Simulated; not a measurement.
## Run report: Ti, geometry relaxation (part 2 of 2)

Continued. System: Ti (P6₃/mmc, 2 atoms in the cell). Method: DFT PBEsol, scalar-relativistic, plane waves, PAW, no spin polarisation; cutoff 420 eV, 18×18×10 k-mesh, Gaussian smearing of 0.1 eV. The structure derives from an entry of the Crystallography Open Database.

Geometry of the input (Å; fractional positions):
```
2.9500  0.0000  0.0000
-1.4750  2.5548  0.0000
0.0000  0.0000  4.6860
Ti 0.3333  0.6667  0.2500
Ti 0.6667  0.3333  0.7500
```

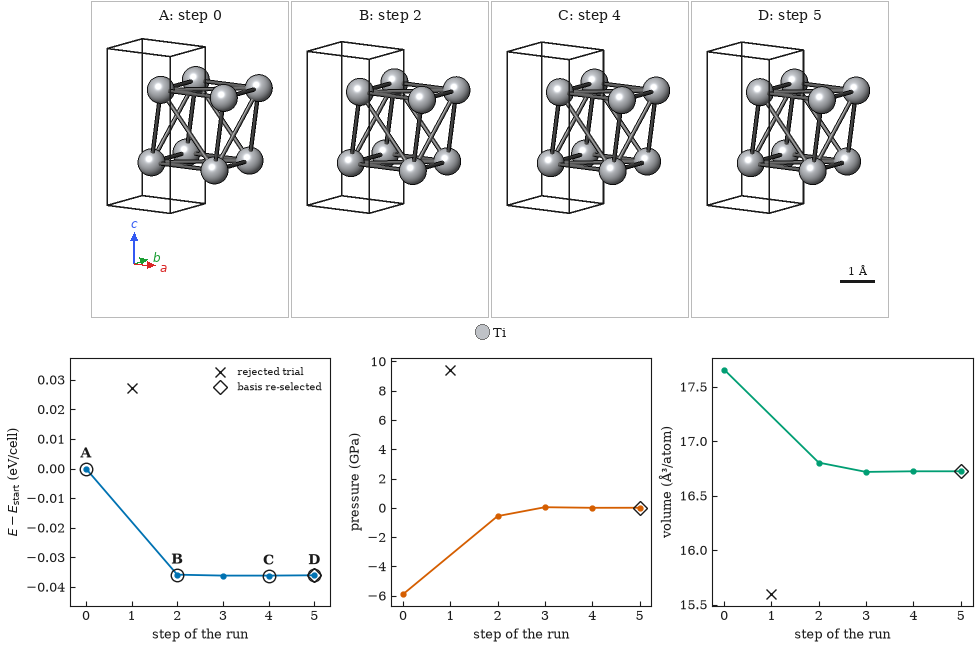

Fig. 1: Frames of the relaxation (ball-and-stick view of the cell of the calculation, repeated 2 × 2 × 1, seen slightly off an axis) above the curves, on which the letters mark them (the first geometry is step 0 here and step 1 in the log).

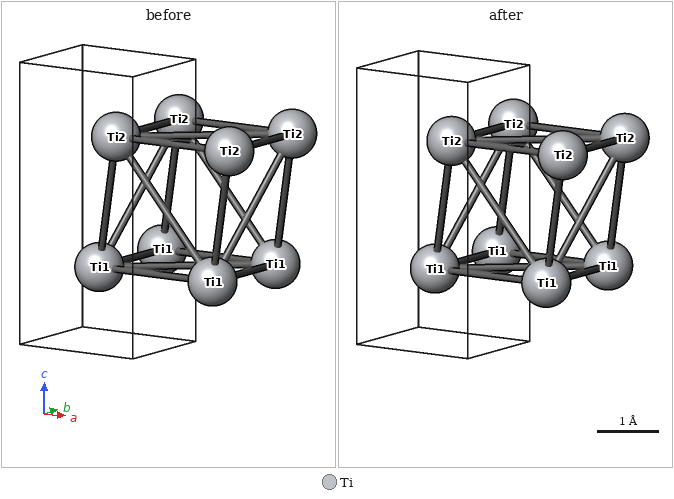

Fig. 2: Before (left) and after (right) the relaxation, at one scale (ball-and-stick view of the cell of the calculation, repeated 2 × 2 × 1, seen slightly off an axis). The atoms keep their places relative to the cell (all moves are under 0.005 Å). The volume changes by −5.3 %, with a = b 2.950 → 2.900 Å (−1.7 %), c 4.686 → 4.591 Å (−2.0 %). Distances before and after: Ti1–Ti2 2.897 → 2.841 Å, Ti1–Ti1 2.950 → 2.900 Å. The space group stays P6_3/mmc (No. 194). Over 4 geometry steps the energy falls by 36.2 meV per cell of the calculation. All forces vanish by symmetry, so only the cell relaxes. The pressure goes from −5.91 to 0.01 GPa. The line search rejected the trial step at point 1 (counted from 0) and went back. A last SCF at the same geometry on a re-selected plane-wave basis shifts the energy by +0.1 meV per cell of the calculation. (Atoms are counted from 1 in the order of the input.)

```
basis re-selected at this cell: Δ(F+E_penalty+E_count) = +1.116e-4 eV, ΔP = +0.004 GPa vs the last step (what re-selecting the basis moved, of the pressure what is left beyond the Pulay correction that the steps carried, after the strain that the cell walked since its last selection, with what the two solves' SCF thresholds leave and, on support functions, any second-order correction that the steps lacked; it is no measure of the basis error at this ecutwfc). This SCF's stress stands 1.82e-2 GPa from its target on what of the cell is left free (relax.cell.stress_tol is 5.00e-2 GPa) and its largest allowed force component is 1.20e-16 eV/Å (relax.f_tol is 5.00e-3 eV/Å): within both
SCF converged after 6 iterations
Free energy (F): -4947.798242 eV
Harris-Foulkes:  -4947.798242 eV  (|F-HF|=9.09e-13)
Internal energy: -4947.789128 eV  (E = F + TS)
E sigma→0 (E₀):  -4947.793685 eV
Entropy (-TS):   -0.009115 eV (-4.557 meV/atom)
Fermi energy:    13.866734 eV
--- Per-component energies (eV) ---
  E_band       = -300.135988
  E_kinetic    = 546.109495
  E_local      = -1584.757579  (includes V_loc(G=0)·N_el)
  E_nonlocal   = 18.766225
  E_hartree    = 652.314418
  E_xc         = -193.882685
  E_vxc        = -243.650931  (∫ρ·V_xc dr)
  E_paw        = -2045.109728  (= ΣΔE_a)
  E_vpaw       = -341.232246  (= ΣTr[D̂ρ^β])
  E_aug_tail   = 0.000211  (compensation charges beyond the density's cutoff)
  E_ewald      = -2341.508253
  E_core_change = 0.278769  (= ΣΔE_core)
  E_smearing   = -0.009115  (= −TS)
  E_closure    = -0.000000  (closes the sum)
  Σ components = -4947.798242   (vs F -4947.798242, Δ=0.00e0)
--- Forces (eV/Å), atoms counted from 1 ---
  atom   1  Ti    -0.00000000    -0.00000000     0.00000000
  atom   2  Ti     0.00000000     0.00000000     0.00000000
  max |Σ_I F_I| component: 7.40e-17 eV/Å
--- Stress (GPa, compression-positive) ---
        0.018180       0.000000       0.000000
        0.000000       0.018180       0.000000
        0.000000       0.000000      -0.011331
  P = ⅓ Tr σ = 0.0083 GPa (0.083 kbar)
--- Band table (eV; the first three rows and the last of 222) ---
  k-point 0: bands = ["-42.6619", "-42.4973", "-19.4214", "-18.6872", "-18.6872", "-18.6039", "-18.5717", "-18.5717", "7.5854", "11.0743", "14.6538", "14.6538", "14.7409", "14.7881", "15.1865", "15.1865"]
  k-point 1: bands = ["-42.6579", "-42.5014", "-19.4023", "-18.6844", "-18.6844", "-18.6248", "-18.5745", "-18.5745", "7.6732", "11.0388", "14.5835", "14.6079", "14.6079", "14.7382", "15.1362", "15.1362"]
  k-point 2: bands = ["-42.6464", "-42.5132", "-19.3464", "-18.6853", "-18.6762", "-18.6762", "-18.5828", "-18.5828", "7.9316", "10.9016", "14.2374", "14.5257", "14.5257", "14.5966", "15.0057", "15.0057"]
  k-point 221: bands = ["-42.4831", "-42.4831", "-19.2094", "-19.2094", "-18.9994", "-18.9994", "-18.7145", "-18.7145", "12.5551", "12.5551", "12.7203", "12.7203", "13.6635", "13.6635", "15.6058", "15.6058"]
--- Relaxed structure (5 steps of the walk, 4 accepted, 1 SCFs on fresh bases) ---
  F+E_penalty+E_count = -4947.79824224 eV   max|allowed force component| = 1.203e-16 eV/Å   (the final SCF, on the basis selected at the relaxed cell)
  cell:  # Å, volume = 33.4475 Å³
    - [2.9004352001638503, -2.886149545518449e-35, 0.0]
    - [-1.4502176000819251, 2.511850565372497, 0.0]
    - [0.0, 0.0, 4.590990446971444]
  atoms:
    - { symbol: Ti, position: [0.33333333333333326, 0.6666666666666665, 0.24999999999999997] }
    - { symbol: Ti, position: [0.6666666666666666, 0.33333333333333326, 0.75] }
```

**Trajectory as extended XYZ (Å, eV, eV/Å), 6 frames, from step=1 to step=6**
```
2
Lattice="2.9500 0.0000 0.0000 -1.4750 2.5548 0.0000 0.0000 0.0000 4.6860" Properties=species:S:1:pos:R:3:forces:R:3 step=1 energy=-4947.76219 pressure_GPa=-5.91
Ti    0.0000    1.7032    1.1715    0.0000   0.0000   0.0000
Ti    1.4750    0.8516    3.5145    0.0000   0.0000   0.0000
2
Lattice="2.8292 0.0000 0.0000 -1.4146 2.4502 0.0000 0.0000 0.0000 4.4990" Properties=species:S:1:pos:R:3:forces:R:3 step=2 energy=-4947.73508 pressure_GPa=9.45 accepted=F
Ti    0.0000    1.6334    1.1248    0.0000   0.0000   0.0000
Ti    1.4146    0.8167    3.3743    0.0000   0.0000   0.0000
2
Lattice="2.9035 0.0000 0.0000 -1.4518 2.5145 0.0000 0.0000 0.0000 4.6030" Properties=species:S:1:pos:R:3:forces:R:3 step=3 energy=-4947.79804 pressure_GPa=-0.56
Ti    0.0000    1.6764    1.1508    0.0000   0.0000   0.0000
Ti    1.4518    0.8382    3.4523    0.0000   0.0000   0.0000
2
Lattice="2.8998 0.0000 0.0000 -1.4499 2.5113 0.0000 0.0000 0.0000 4.5915" Properties=species:S:1:pos:R:3:forces:R:3 step=4 energy=-4947.79835 pressure_GPa=0.04
Ti    0.0000    1.6742    1.1479    0.0000   0.0000   0.0000
Ti    1.4499    0.8371    3.4437    0.0000   0.0000   0.0000
2
Lattice="2.9004 0.0000 0.0000 -1.4502 2.5119 0.0000 0.0000 0.0000 4.5910" Properties=species:S:1:pos:R:3:forces:R:3 step=5 energy=-4947.79835 pressure_GPa=0.00
Ti    0.0000    1.6746    1.1477    0.0000   0.0000   0.0000
Ti    1.4502    0.8373    3.4432    0.0000   0.0000   0.0000
2
Lattice="2.9004 0.0000 0.0000 -1.4502 2.5119 0.0000 0.0000 0.0000 4.5910" Properties=species:S:1:pos:R:3:forces:R:3 step=6 energy=-4947.79824 pressure_GPa=0.01
Ti    0.0000    1.6746    1.1477    0.0000   0.0000   0.0000
Ti    1.4502    0.8373    3.4432    0.0000   0.0000   0.0000
```

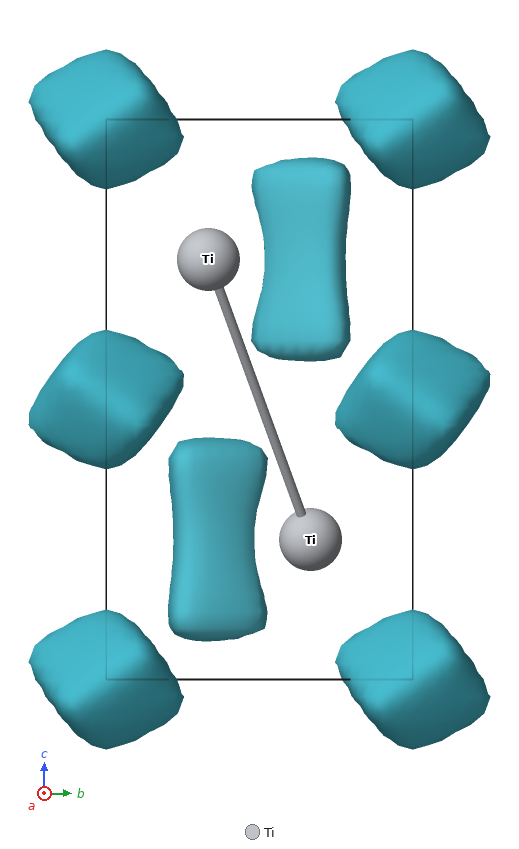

Fig. 3: Isosurface of the ELF at 0.55 (cyan), seen along the a axis. Only the valence region is drawn (cores and ρ < 0.01 e/Å³ removed). Sticks mark near contacts. The outline is the cell set on symmetry axes. Values along some short contacts: Ti–Ti (2.84 Å): the ELF is about 0.20 at the midpoint; no localised pair between them. Ti–Ti (2.90 Å): the ELF is about 0.25 at the midpoint; no localised pair between them. The plotted fields are those of the smooth pseudo-waves, so they aren't physical inside the PAW spheres.

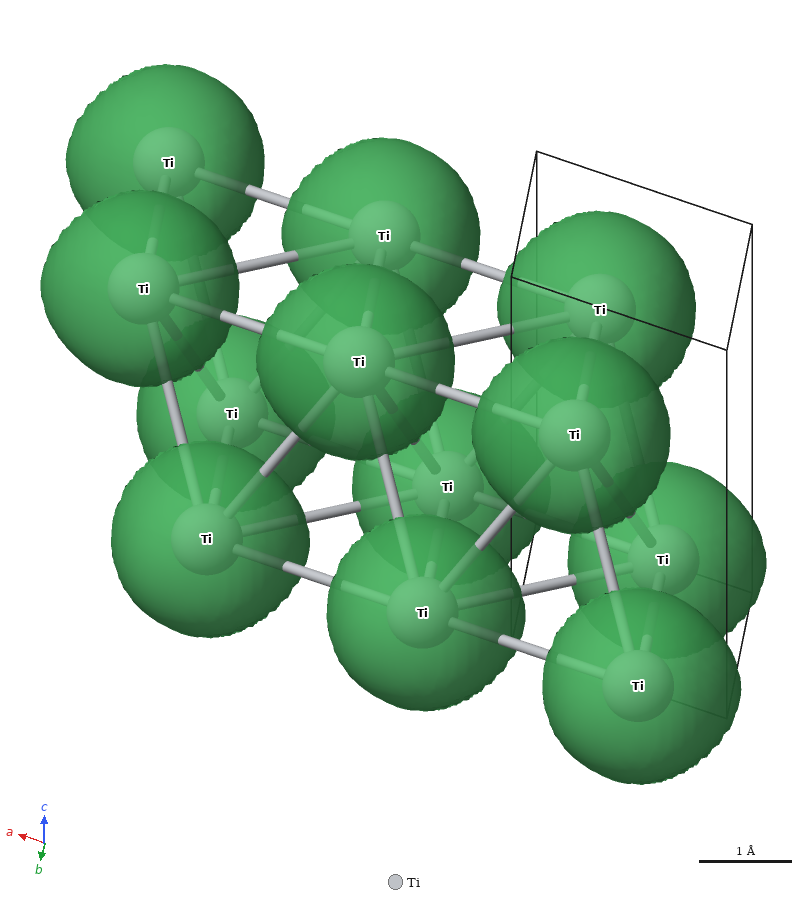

Fig. 4: Isosurface of the valence electron density at 0.3 e/Å³ (green), seen at an oblique angle. Sticks mark near contacts. The outline is the cell set on symmetry axes. At this value the density breaks into separate islands; it holds about 80 % of the electrons treated as valence (semicore included). It is pinched off along the Ti–Ti (2.84 Å) and Ti–Ti (2.90 Å) contacts. On the grid the lowest density along these lines, outside the cores, is 0.2 e/Å³ (Ti–Ti, 2.84 Å) and 0.2 e/Å³ (Ti–Ti, 2.90 Å).

**Results in brief**

| quantity | value |
| --- | --- |
| outcome | converged |
| space group (tolerance 0.01 Å) | P6₃/mmc (194) |
| electrons treated | 24 |
| free energy | −4947.7982 eV |
| Fermi energy | 13.867 eV |
| gap on the k-point mesh | none (metallic) |
| pressure | 0.01 GPa |
| final volume | 33.45 Å³ |
| largest force (length of the vector) at the end | under 0.001 eV/Å |
| final cell | a = 2.900 Å, b = 2.900 Å, c = 4.591 Å, α = 90.00°, β = 90.00°, γ = 120.00° |
| wall time | 45 s |
| peak memory | 0.4 GiB |
